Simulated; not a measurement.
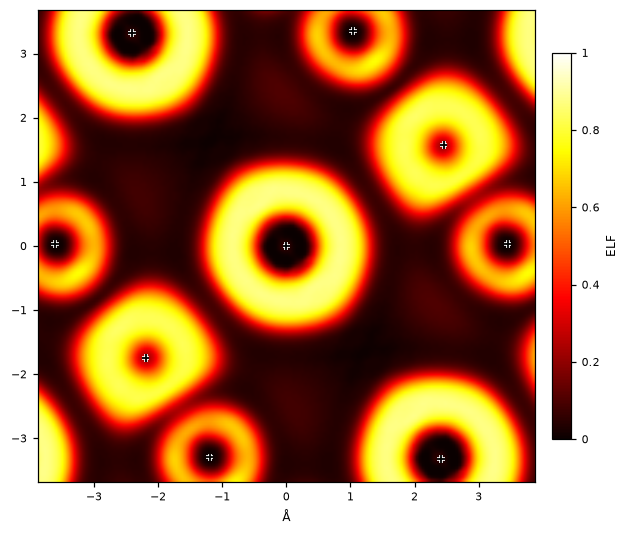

The electron localisation function on a plane through atoms (crosses mark nuclei in the plane).

Computed with DFT PBE, scalar-relativistic, plane waves, PAW.

Candidates:
A. Hf8TeO15 (cell with a defect), a = 6.78 Å, b = 7.33 Å, c = 7.33 Å, α = 90.57°, β = 116.24°, γ = 116.24°. 
B. Hf8SeO15 (cell with a defect), a = 6.78 Å, b = 7.33 Å, c = 7.33 Å, α = 90.57°, β = 116.24°, γ = 116.24°. 
C. BaTiO3, a = 3.97 Å, b = 5.78 Å, c = 5.83 Å, α = 90.00°, β = 90.00°, γ = 90.00°. Space group Amm2; a cell that goes back to a database of computed crystals (as listed there, or changed since), not necessarily the ambient phase; computed without spin polarisation.

Which candidate gave the map?

Candidate C: BaTiO3 on the (111) plane of the conventional cell, which holds Ba, Ti and O. Ti–O (1.85 Å): the ELF peaks at about 0.80 in the valence shell of O, 0.6 Å from its nucleus, and is about 0.25 at the midpoint (no shared electron pair shows on this line). Ba–O (2.92 Å): the ELF is about 0.10 at the midpoint (a largely ionic contact).

Wall-clock times: PBE cell relaxation (5 atoms), 14 s on 8 threads of Arm Neoverse V2; PBE relaxation (2 runs, 24 atoms), 44 to 66 s each on 8 threads of Arm Neoverse V1. The times give a sense of scale, and aren't a controlled comparison. The hosts were shared with other jobs. The program was a development build.
